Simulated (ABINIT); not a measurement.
**Geometry relaxation of CdTe (part 1 of 3)**

The run: geometry relaxation of CdTe (2 atoms in the cell). Method and program: Kohn-Sham DFT of a periodic cell, PBE, JTH PAW PBE v2.0, no spin polarisation (ABINIT 10.8.3).

The structure derives from an entry of the Crystallography Open Database.

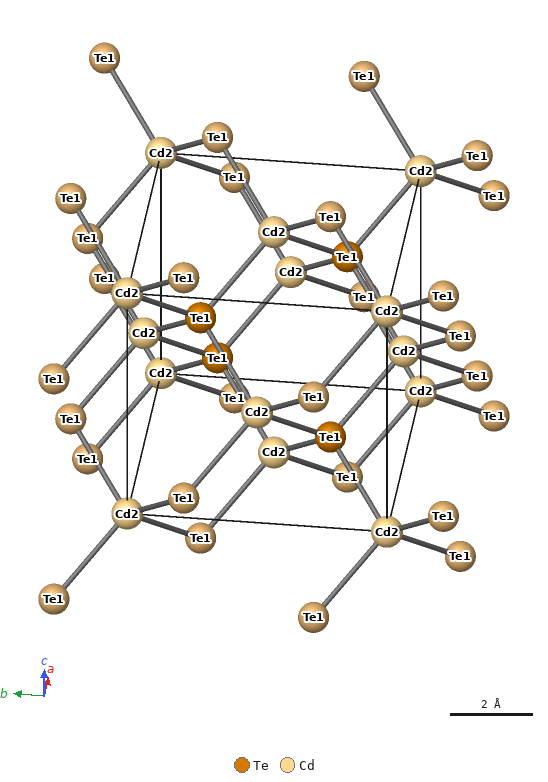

The structure as given in the input (ball-and-stick view of the cell 4 times as large as that of the calculation, set on its symmetry axes, seen at an oblique angle; neighbours outside the cell are drawn fainter; atoms are numbered from 1 in the order of the input). An atom can appear more than once, as a periodic image.

Input
```
# Pseudopotentials
pp_dirpath "./"
pseudos "Te.GGA_PBE-JTH.xml, Cd.GGA_PBE-JTH.xml"

# Structure
acell 3*1.0 Angstrom
rprim
     0.0000000000     3.2050000000     3.2050000000
     3.2050000000     0.0000000000     3.2050000000
     3.2050000000     3.2050000000     0.0000000000
ntypat 2
znucl 52 48
natom 2
typat 1 2
xred
     0.7500000000     0.7500000000     0.7500000000
     0.0000000000     0.0000000000     0.0000000000
chkprim 0
chksymtnons 0
tolsym 1.0e-6

# Plane-wave basis
ecut 22.0
pawecutdg 44.0
pawxcdev 0

# k points
kptopt 1
ngkpt 7 7 7
nshiftk 1
shiftk 0.0 0.0 0.0

# Exchange and correlation
ixc 11

# Bands and occupations
nband 13
occopt 3
tsmear 0.00183747

# SCF cycle
nstep 100
tolvrs 1.0e-9

# Output
iomode 3
prtwf 0
prtden 0
prteig 0
prtebands 0

# Relaxation
ionmov 2
ntime 60
tolmxf 0.0005
optcell 2
dilatmx 1.08
ecutsm 0.5
strtarget 3*-3.398931e-04 3*0.0
```

Command:
```bash
abinit run.abi > log 2>&1
```

Log
```
.Version 10.8.3 of ABINIT
 Symmetries : space group F-4 3 m (#216); Bravais cF (face-center cubic)
================================================================================
 Values of the parameters that define the memory need of the present run
     intxc =       0    ionmov =       2      iscf =      17    lmnmax =      18
     lnmax =       6     mgfft =      40  mpssoang =       3    mqgrid =    3001
     natom =       2  nloc_mem =       2    nspden =       1   nspinor =       1
    nsppol =       1      nsym =      24    n1xccc =       1    ntypat =       2
    occopt =       3   xclevel =       2
       mpw =        2770          nfft =       64000          nkpt =          20
 PAW method is used; the additional fine FFT grid is defined by:
   mgfftf=        60    nfftf =    216000
================================================================================
================================================================================

--------------------------------------------------------------------------------
------------- Echo of variables that govern the present computation ------------
--------------------------------------------------------------------------------
 -outvars: echo values of preprocessed input variables --------
            acell      1.8897261259E+00  1.8897261259E+00  1.8897261259E+00 Bohr
              amu      1.27600000E+02  1.12411000E+02
          chkprim           0
      chksymtnons           0
          dilatmx      1.08000000E+00
             ecut      2.20000000E+01 Hartree
           ecutsm      5.00000000E-01 Hartree
           ionmov           2
              ixc          11
         kptrlatt        7    0    0      0    7    0      0    0    7
          kptrlen      5.99570062E+01
            natom           2
            nband          13
            ngfft          40      40      40
          ngfftdg          60      60      60
             nkpt          20
            nstep         100
             nsym          24
            ntime          60
           ntypat           2
           occopt           3
          optcell           2
        pawecutdg      4.40000000E+01 Hartree
         pawxcdev           0
           prtden           0
        prtebands           0
           prteig           0
            prtwf           0
            rprim      0.0000000000E+00  3.2050000000E+00  3.2050000000E+00
                       3.2050000000E+00  0.0000000000E+00  3.2050000000E+00
                       3.2050000000E+00  3.2050000000E+00  0.0000000000E+00
          spgroup         216
        strtarget     -3.39893100E-04 -3.39893100E-04 -3.39893100E-04
                       0.00000000E+00  0.00000000E+00  0.00000000E+00
           tolmxf      5.00000000E-04
           tolsym      1.00000000E-06
           tolvrs      1.00000000E-09
           tsmear      1.83747000E-03 Hartree
            typat      1  2
           useylm           1
           xangst      4.8075000000E+00  4.8075000000E+00  4.8075000000E+00
                       0.0000000000E+00  0.0000000000E+00  0.0000000000E+00
            xcart      9.0848583503E+00  9.0848583503E+00  9.0848583503E+00
                       0.0000000000E+00  0.0000000000E+00  0.0000000000E+00
             xred      7.5000000000E-01  7.5000000000E-01  7.5000000000E-01
                       0.0000000000E+00  0.0000000000E+00  0.0000000000E+00
            znucl       52.00000   48.00000

================================================================================

 chkinp: Checking input parameters for consistency.

================================================================================
== DATASET  1 ==================================================================

--- !DatasetInfo
iteration_state: {dtset: 1, }
dimensions: {natom: 2, nkpt: 20, mband: 13, nsppol: 1, nspinor: 1, nspden: 1, mpw: 2770, }
cutoff_energies: {ecut:  22.0, pawecutdg:  44.0, }
electrons: {nelect:   1.80000000E+01, charge:   0.00000000E+00, occopt:   3.00000000E+00, tsmear:   1.83747000E-03, }
meta: {optdriver: 0, ionmov: 2, optcell: 2, iscf: 17, paral_kgb: 0, }
...

 Exchange-correlation functional for the present dataset will be:
  GGA: Perdew-Burke-Ernzerhof functional - ixc=11
  J.P.Perdew, K.Burke, M.Ernzerhof, PRL 77, 3865 (1996)

 Real(R)+Recip(G) space primitive vectors, cartesian coordinates (Bohr,Bohr^-1):
 R(1)=  0.0000000  6.0565722  6.0565722  G(1)= -0.0825549  0.0825549  0.0825549
 R(2)=  6.0565722  0.0000000  6.0565722  G(2)=  0.0825549 -0.0825549  0.0825549
 R(3)=  6.0565722  6.0565722  0.0000000  G(3)=  0.0825549  0.0825549 -0.0825549
 Unit cell volume ucvol=  4.4433518E+02 bohr^3
 Angles (23,13,12)=  6.00000000E+01  6.00000000E+01  6.00000000E+01 degrees

 Coarse grid specifications (used for wave-functions):

 getcut: wavevector=  0.0000  0.0000  0.0000  ngfft=  40  40  40
         ecut(hartree)=     25.661   => boxcut(ratio)=   2.04794

 Fine grid specifications (used for densities):

 getcut: wavevector=  0.0000  0.0000  0.0000  ngfft=  60  60  60
         ecut(hartree)=     51.322   => boxcut(ratio)=   2.17217

--- Pseudopotential description ------------------------------------------------
- pspini: atom type   1  psp file is ./Te.GGA_PBE-JTH.xml
 Pseudopotential format is: paw10
 basis_size (lnmax)=  4 (lmn_size=  8), orbitals=   0   0   1   1
 Spheres core radius: rc_sph= 2.31107438
 Shapefunction is SIN type: shapef(r)=[sin(pi*r/rshp)/(pi*r/rshp)]**2
 Radius for shape functions =  2.10488624
 Compensation charge density is not taken into account in XC energy/potential

- pspini: atom type   2  psp file is ./Cd.GGA_PBE-JTH.xml
 Pseudopotential format is: paw10
 basis_size (lnmax)=  6 (lmn_size= 18), orbitals=   0   0   1   1   2   2
 Spheres core radius: rc_sph= 2.50233826
 Shapefunction is BESSEL type: shapef(r,l)=aa(1,l)*jl(q(1,l)*r)+aa(2,l)*jl(q(2,l)*r)
 Radius for shape functions =  2.31074885
 Compensation charge density is not taken into account in XC energy/potential

   2.44797133E+03                                ecore*ucvol(ha*bohr**3)
--------------------------------------------------------------------------------

================================================================================

=== [ionmov= 2] Broyden-Fletcher-Goldfarb-Shanno method (forces)
================================================================================

--- Iteration: ( 1/60) Internal Cycle: (1/1)
--------------------------------------------------------------------------------

---SELF-CONSISTENT-FIELD CONVERGENCE--------------------------------------------

--- !BeginCycle
iteration_state: {dtset: 1, itime: 1, icycle: 1, }
solver: {iscf: 17, nstep: 100, nline: 4, wfoptalg: 10, }
tolerances: {tolvrs: 1.00E-09, }
...

     iter   Etot(hartree)      deltaE(h)  residm     nres2
 ETOT  1  -55.825626792061    -5.583E+01 1.378E-01 4.491E+00
 ETOT  2  -55.903253090769    -7.763E-02 4.792E-02 9.590E-01
 ETOT  3  -55.901734621620     1.518E-03 2.088E-01 9.545E-02
 ETOT  4  -55.946532996111    -4.480E-02 1.141E-01 8.738E+03
 ETOT  5  -55.964320395685    -1.779E-02 1.022E-01 1.510E+04
 ETOT  6  -55.963298218079     1.022E-03 1.626E-02 1.791E+04
 ETOT  7  -55.939362903694     2.394E-02 5.189E-03 1.231E+04
 ETOT  8  -55.957120238972    -1.776E-02 2.212E-03 1.767E+04
 ETOT  9  -55.952189426073     4.931E-03 4.642E-03 1.695E+04
 ETOT 10  -55.956933780379    -4.744E-03 2.071E-02 1.764E+04
 ETOT 11  -55.977765125431    -2.083E-02 7.057E-02 1.821E+04
 ETOT 12  -55.978852791013    -1.088E-03 2.922E-02 1.821E+04
 ETOT 13  -56.121659937933    -1.428E-01 2.669E-02 1.843E+04
 ETOT 14  -56.044487971057     7.717E-02 6.968E-03 1.824E+04
 ETOT 15  -56.488349726609    -4.439E-01 8.513E-03 1.832E+04
 ETOT 16  -56.398830353020     8.952E-02 6.049E-04 1.840E+04
 ETOT 17  -56.462289358130    -6.346E-02 4.216E-04 1.821E+04
 ETOT 18  -56.634780692588    -1.725E-01 1.397E-04 1.849E+04
 ETOT 19  -57.766831529512    -1.132E+00 2.924E+00 3.180E+03
 ETOT 20  -57.439288188369     3.275E-01 8.712E-01 2.428E+03
 ETOT 21  -57.410943342464     2.834E-02 3.243E-01 2.382E+03
 ETOT 22  -57.252351544540     1.586E-01 5.948E-02 1.777E+03
 ETOT 23  -56.255920058625     9.964E-01 1.550E-01 4.541E+02
 ETOT 24  -56.270001296961    -1.408E-02 7.773E-03 4.817E+02
 ETOT 25  -56.153539268894     1.165E-01 8.996E-04 3.420E+02
 ETOT 26  -56.097721466508     5.582E-02 6.096E-03 2.789E+02
 ETOT 27  -55.903126901276     1.946E-01 3.305E-03 2.511E-01
 ETOT 28  -55.903955606591    -8.287E-04 5.210E-04 3.954E-02
 ETOT 29  -55.903930798140     2.481E-05 3.191E-04 3.687E-03
 ETOT 30  -55.903930782829     1.531E-08 5.768E-04 1.905E-03
 ETOT 31  -55.903927087372     3.695E-06 6.890E-04 1.215E-04
 ETOT 32  -55.903927268495    -1.811E-07 9.612E-04 6.074E-06
 ETOT 33  -55.903927500107    -2.316E-07 8.200E-04 1.404E-06
 ETOT 34  -55.903927563644    -6.354E-08 8.717E-04 4.301E-07
 ETOT 35  -55.903927591432    -2.779E-08 5.302E-04 4.982E-08
 ETOT 36  -55.903927598733    -7.301E-09 4.714E-04 2.480E-08
 ETOT 37  -55.903927601282    -2.549E-09 2.343E-04 2.040E-09
 ETOT 38  -55.903927602089    -8.071E-10 1.935E-04 7.113E-10

 At SCF step   38       nres2   =  7.11E-10 < tolvrs=  1.00E-09 =>converged.

 Cartesian components of stress tensor (hartree/bohr^3)
  sigma(1 1)= -1.48234735E-04  sigma(3 2)=  0.00000000E+00
  sigma(2 2)= -1.48234735E-04  sigma(3 1)=  0.00000000E+00
  sigma(3 3)= -1.48234735E-04  sigma(2 1)=  0.00000000E+00

--- !ResultsGS
iteration_state: {dtset: 1, itime: 1, icycle: 1, }
comment   : Summary of ground state results
lattice_vectors:
- [  0.0000000,   6.0565722,   6.0565722, ]
- [  6.0565722,   0.0000000,   6.0565722, ]
- [  6.0565722,   6.0565722,   0.0000000, ]
lattice_lengths: [   8.56529,    8.56529,    8.56529, ]
lattice_angles: [ 60.000,  60.000,  60.000, ] # degrees, (23, 13, 12)
lattice_volume:   4.4433518E+02
convergence: {deltae: -8.071E-10, res2:  7.113E-10, residm:  1.935E-04, diffor: null, }
etotal    :  -5.59039276E+01
entropy   :   0.00000000E+00
fermie    :  -7.63289788E-02
cartesian_stress_tensor: # hartree/bohr^3
- [ -1.48234735E-04,   0.00000000E+00,   0.00000000E+00, ]
- [  0.00000000E+00,  -1.48234735E-04,   0.00000000E+00, ]
- [  0.00000000E+00,   0.00000000E+00,  -1.48234735E-04, ]
pressure_GPa:   4.3612E+00
xred      :
- [  7.5000E-01,   7.5000E-01,   7.5000E-01, Te]
- [  0.0000E+00,   0.0000E+00,   0.0000E+00, Cd]
cartesian_forces: # hartree/bohr
- [  2.77863980E-30,   2.77863980E-30,  -8.33591939E-30, ]
- [ -2.77863980E-30,  -2.77863980E-30,   8.33591939E-30, ]
force_length_stats: {min:   9.21570564E-30, max:   9.21570564E-30, mean:   9.21570564E-30, }
...

 Integrated electronic density in atomic spheres:
 ------------------------------------------------
 Atom  Sphere_radius  Integrated_density
    1        2.31107          3.18300631
    2        2.50234         10.49666706

---OUTPUT-----------------------------------------------------------------------

 Cartesian coordinates (xcart) [bohr]
  9.08485835030166E+00  9.08485835030166E+00  9.08485835030166E+00
  0.00000000000000E+00  0.00000000000000E+00  0.00000000000000E+00
 Reduced coordinates (xred)
  7.50000000000000E-01  7.50000000000000E-01  7.50000000000000E-01
  0.00000000000000E+00  0.00000000000000E+00  0.00000000000000E+00
 Cartesian forces (fcart) [Ha/bohr]; max,rms= 8.33592E-30 5.32069E-30 (free atoms)
  2.77863979753016E-30  2.77863979753016E-30 -8.33591939259047E-30
 -2.77863979753016E-30 -2.77863979753016E-30  8.33591939259047E-30
 Gradient of E wrt nuclear positions in reduced coordinates (gred)
  3.36580652894298E-29  3.36580652894298E-29 -3.36580652894298E-29
 -3.36580652894298E-29 -3.36580652894298E-29  3.36580652894298E-29
 Scale of Primitive Cell (acell) [bohr]
  1.88972612590778E+00  1.88972612590778E+00  1.88972612590778E+00
 Real space primitive translations (rprimd) [bohr]
  0.00000000000000E+00  6.05657223353444E+00  6.05657223353444E+00
  6.05657223353444E+00  0.00000000000000E+00  6.05657223353444E+00
  6.05657223353444E+00  6.05657223353444E+00  0.00000000000000E+00
 Unitary Cell Volume (ucvol) [Bohr^3]=  4.44335179586839E+02
 Angles (23,13,12)= [degrees]
  6.00000000000000E+01  6.00000000000000E+01  6.00000000000000E+01
 Lengths [Bohr]
  8.56528659415672E+00  8.56528659415672E+00  8.56528659415672E+00
 Stress tensor in cartesian coordinates (strten) [Ha/bohr^3]
 -1.48234734547505E-04  0.00000000000000E+00  0.00000000000000E+00
  0.00000000000000E+00 -1.48234734547507E-04  0.00000000000000E+00
  0.00000000000000E+00  0.00000000000000E+00 -1.48234734547505E-04
 Total energy (etotal) [Ha]= -5.59039276020893E+01

--- Iteration: ( 2/60) Internal Cycle: (1/1)
--------------------------------------------------------------------------------

---SELF-CONSISTENT-FIELD CONVERGENCE--------------------------------------------

--- !BeginCycle
iteration_state: {dtset: 1, itime: 2, icycle: 1, }
solver: {iscf: 17, nstep: 100, nline: 4, wfoptalg: 10, }
tolerances: {tolvrs: 1.00E-09, }
...

     iter   Etot(hartree)      deltaE(h)  residm     nres2
 ETOT  1  -55.906189220713    -5.591E+01 4.734E-04 8.125E-01
 ETOT  2  -55.902986855716     3.202E-03 2.371E-05 1.200E-01
 ETOT  3  -55.902695681136     2.912E-04 1.323E-05 1.809E-02
 ETOT  4  -55.902650484775     4.520E-05 6.760E-06 3.120E-03
 ETOT  5  -55.902662913646    -1.243E-05 3.198E-06 4.921E-04
 ETOT  6  -55.902670506112    -7.592E-06 2.191E-06 5.186E-05
 ETOT  7  -55.902670812498    -3.064E-07 8.540E-07 1.097E-05
 ETOT  8  -55.902671147722    -3.352E-07 6.241E-07 1.369E-06
 ETOT  9  -55.902671183533    -3.581E-08 2.554E-07 5.049E-08
 ETOT 10  -55.902671196645    -1.311E-08 1.986E-07 1.983E-08
 ETOT 11  -55.902671200959    -4.314E-09 8.747E-08 5.312E-09
 ETOT 12  -55.902671202570    -1.611E-09 6.891E-08 6.332E-10

 At SCF step   12       nres2   =  6.33E-10 < tolvrs=  1.00E-09 =>converged.

 Cartesian components of stress tensor (hartree/bohr^3)
  sigma(1 1)= -1.81965622E-04  sigma(3 2)=  0.00000000E+00
  sigma(2 2)= -1.81965622E-04  sigma(3 1)=  0.00000000E+00
  sigma(3 3)= -1.81965622E-04  sigma(2 1)=  0.00000000E+00

--- !ResultsGS
iteration_state: {dtset: 1, itime: 2, icycle: 1, }
comment   : Summary of ground state results
lattice_vectors:
- [  0.0000000,   6.0217485,   6.0217485, ]
- [  6.0217485,   0.0000000,   6.0217485, ]
- [  6.0217485,   6.0217485,   0.0000000, ]
lattice_lengths: [   8.51604,    8.51604,    8.51604, ]
lattice_angles: [ 60.000,  60.000,  60.000, ] # degrees, (23, 13, 12)
lattice_volume:   4.3671471E+02
convergence: {deltae: -1.611E-09, res2:  6.332E-10, residm:  6.891E-08, diffor: null, }
etotal    :  -5.59026712E+01
entropy   :   0.00000000E+00
fermie    :  -7.26031249E-02
cartesian_stress_tensor: # hartree/bohr^3
- [ -1.81965622E-04,   0.00000000E+00,   0.00000000E+00, ]
- [  0.00000000E+00,  -1.81965622E-04,   0.00000000E+00, ]
- [  0.00000000E+00,   0.00000000E+00,  -1.81965622E-04, ]
pressure_GPa:   5.3536E+00
xred      :
- [  7.5000E-01,   7.5000E-01,   7.5000E-01, Te]
- [  6.8817E-31,   6.8817E-31,  -1.1470E-30, Cd]
cartesian_forces: # hartree/bohr
- [ -6.98677169E-31,  -6.98677169E-31,   2.09603151E-30, ]
- [  6.98677169E-31,   6.98677169E-31,  -2.09603151E-30, ]
force_length_stats: {min:   2.31725002E-30, max:   2.31725002E-30, mean:   2.31725002E-30, }
...

 Integrated electronic density in atomic spheres:
 ------------------------------------------------
 Atom  Sphere_radius  Integrated_density
    1        2.31107          3.20024869
    2        2.50234         10.50012616

---OUTPUT-----------------------------------------------------------------------
```

The PBE cell relaxation behind this (2 atoms in its input) needed 3 min (wall time) on one thread of Arm Neoverse V1. The host was shared, so the time is rough.
